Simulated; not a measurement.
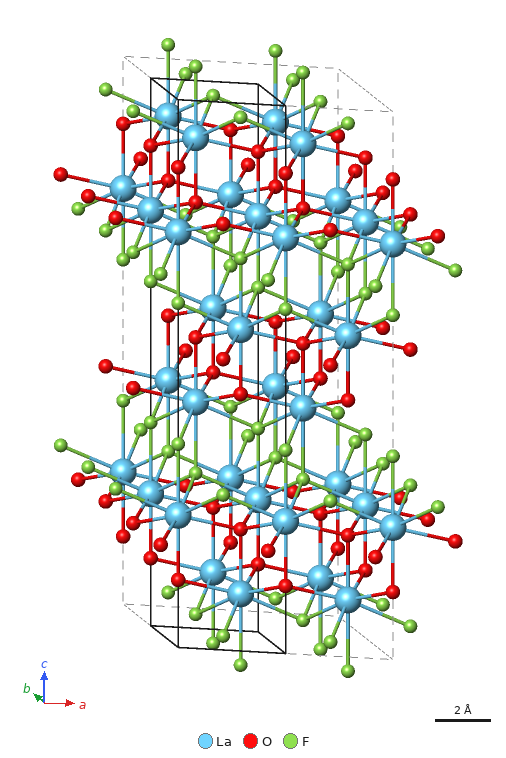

Structure drawing (ball-and-stick), viewed slightly off an axis. Shown are 2×2×1 repeats of the conventional unit cell, one of them outlined in solid lines. A few atoms beyond the faces are included.

LaOF, space group R-3m (No. 166), a = 4.07 Å, b = 4.07 Å, c = 20.37 Å, α = 90.00°, β = 90.00°, γ = 120.00°.

The numbers come from DFT HSE06, scalar-relativistic, plane waves, PAW, using an energy cutoff of 420 eV, k-points about 0.30 Å⁻¹ apart, Gaussian smearing of 0.05 eV, no spin polarisation.

### What is the electronic character?

An insulator at this level, with a gap of 5.85 eV on the k-mesh (the true edges may lie between mesh points, so the gap can be somewhat smaller).

### State the hydrostatic pressure.

The computed pressure is -2.2 GPa (stretched: it would shrink).

It goes back to a structure as deposited in the Crystallography Open Database. Earlier steps of the study may have refined or changed the cell and positions. An electronic-structure calculation with the program was run on it.

Time and hardware: the HSE06 single point behind this (6 atoms in its input) took 99 s of wall time on 4 threads of Arm Neoverse V2, with a peak memory of 4.4 GiB. Launch command: `dft run input.yaml --threads 4 --pin off --max-ram 8192MiB --backend cpu --events-out ev --progress --plain --runs-dir out`. The host was shared, and the program was a development build.
